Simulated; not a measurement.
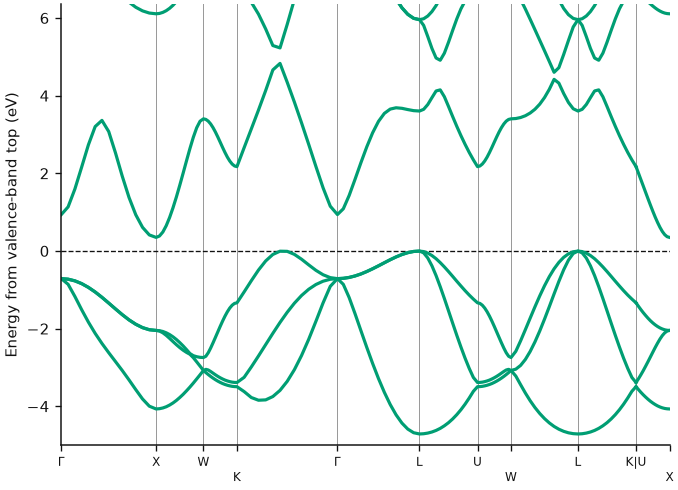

Band structure. Energies are counted from the top of the valence band.

> Which Bravais lattice do the labels of the path belong to?

A face-centred cubic lattice: the path Γ–X–W–K–Γ–L–U–W–L–K|U–X runs through the special points of its Brillouin zone.

Structure: rocksalt CdS, space group Fm-3m, 2 atoms in the primitive cell; cubic a = 5.506 Å.

Computed with an electronic-structure code: revPBE, built-in PAW, no spin polarisation, no spin-orbit coupling, 8×8×8 k mesh, 420 eV cutoff, Fermi-Dirac smearing of 0.05 eV.

> Read off the fundamental gap and say whether it is direct.

The bands leave a gap. The gap along this path is 0.35 eV and indirect, from the valence-band top at L to the conduction-band bottom at X; the smallest direct gap is 1.65 eV, at Γ.

> What are the direct gaps at U, L and W?

The direct gaps are 3.51 eV at U, 3.61 eV at L and 6.15 eV at W.

> How many bands meet at the valence-band top?

Two bands meet at the valence-band top at L: it is doubly degenerate (spin aside).

> How much do the top valence band and the lowest conduction band disperse along the path?

The top valence band spans 2.7 eV and the lowest conduction band 4.5 eV.

The PAW data sets were made with another functional. LDA, GGA and most meta-GGA functionals understate gaps. The usual form of CdS is wurtzite or zincblende.

Cost: the revPBE band structure behind this (2 atoms in its input) needed 1.6 s of wall time on 2 threads of Arm Neoverse V2, with a peak memory of 0.31 GiB. Command: `dft run input.yaml --threads 2 --pin off --max-ram 5632MiB --backend cpu --events-out ev --progress --plain --runs-dir out`. The host was shared, and the program was a development build.
